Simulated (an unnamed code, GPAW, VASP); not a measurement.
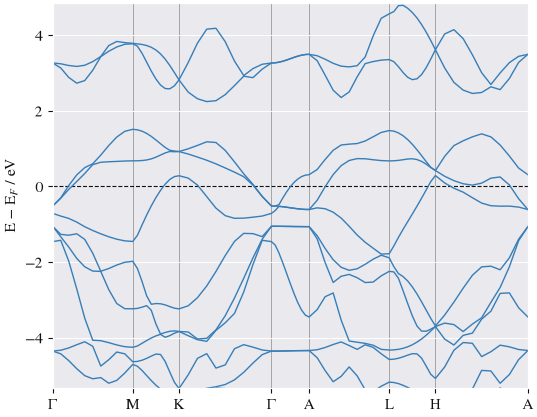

Band structure. Energies are counted from the Fermi level. The path runs straight from each named point to the next.

> Which system does the plot belong to?
A. TaP, space group I4_1md (No. 109), 4 atoms in the primitive cell (a = 3.312 Å, c = 11.278 Å (tetragonal axes)); PBE
B. Na2S, space group I4/mmm (No. 139), 3 atoms in the primitive cell (a = 4.629 Å, c = 6.482 Å (tetragonal axes)); PBEsol
C. CdI2-type MoS2, space group P-3m1, 3 atoms in the cell, strain z fixed volume of −0.04 (a = 3.294 Å, c = 6.060 Å (hexagonal axes)); PBEsol

C. A metal: bands cross the Fermi level along this path. At H the nearest levels lie 3.69 eV below and 0.28 eV above the Fermi level. A hexagonal (primitive) lattice: the path Γ–M–K–Γ–A–L–H–A runs through the special points of its Brillouin zone.

Method: PBEsol, all-electron LAPW, no spin polarisation, no spin-orbit coupling, 9×9×4 k mesh, Fermi-Dirac smearing of 0.05 eV (unnamed code).

Spin-orbit coupling is left out, which matters for Mo. Most measured crystals of this composition in the Crystallography Open Database have another space group (No. 194). Bands are joined in order of energy, so crossings between the computed points show as kinks or gaps.

How long it took:

- unnamed code: 12 s of wall time on 2 threads of an Arm Neoverse V2, started by `dft run input.yaml --threads 2 --pin off --max-ram 8192MiB --backend cpu --events-out ev --progress --plain --runs-dir out`.

The time is that of one run on a shared host, so it is rough. A run may also have computed things that aren't shown. The unnamed code was a development build.
